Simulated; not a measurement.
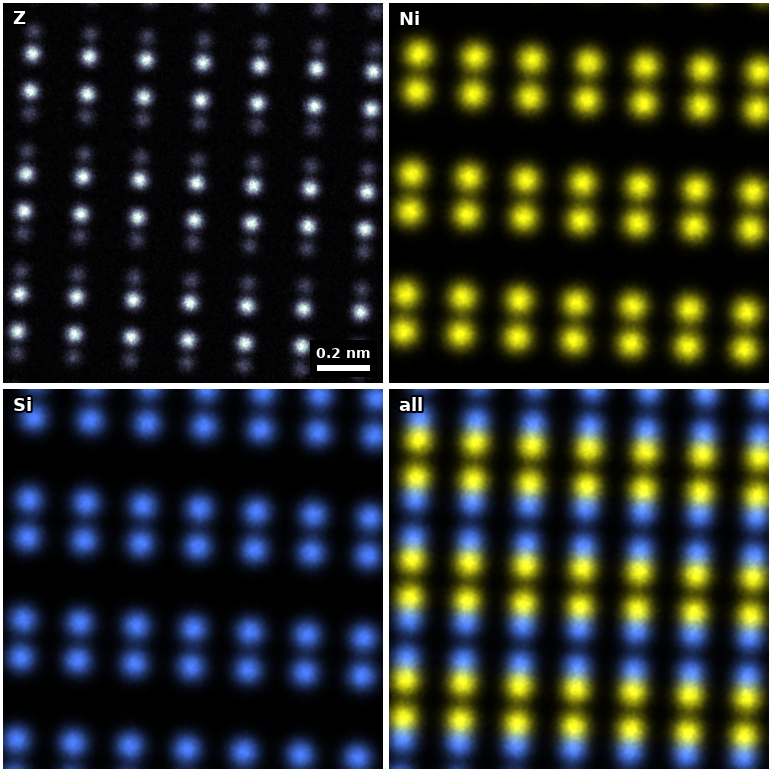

A crystal along [110]. Panel Z: Simulated incoherent Z contrast: every atom adds Z^1.8 spread by a probe of 0.50 Å full width; channelling and multiple scattering are left out. Shot noise was added. The other panels are simulated element maps (the number of atoms of one element along the beam, blurred by 0.9 Å, with counting noise; each on its own scale, no channelling); the last overlays them.

Question: Describe the distribution of the elements over the columns.

Answer: The projected cell (2.22 × 4.70 Å, 90°) holds 4 columns: 2 of Ni and 2 of Si. No column is shared by two of the mapped elements. The brightest columns of the Z-contrast image hold Ni.

The crystal is SiNi (Pmmn, No. 59). Atomic positions: a calculation's starting geometry.

Timing: the run behind this (4 atoms in its input) needed 6.3 s (wall time) on 2 threads (processor not recorded). The program was a development build.
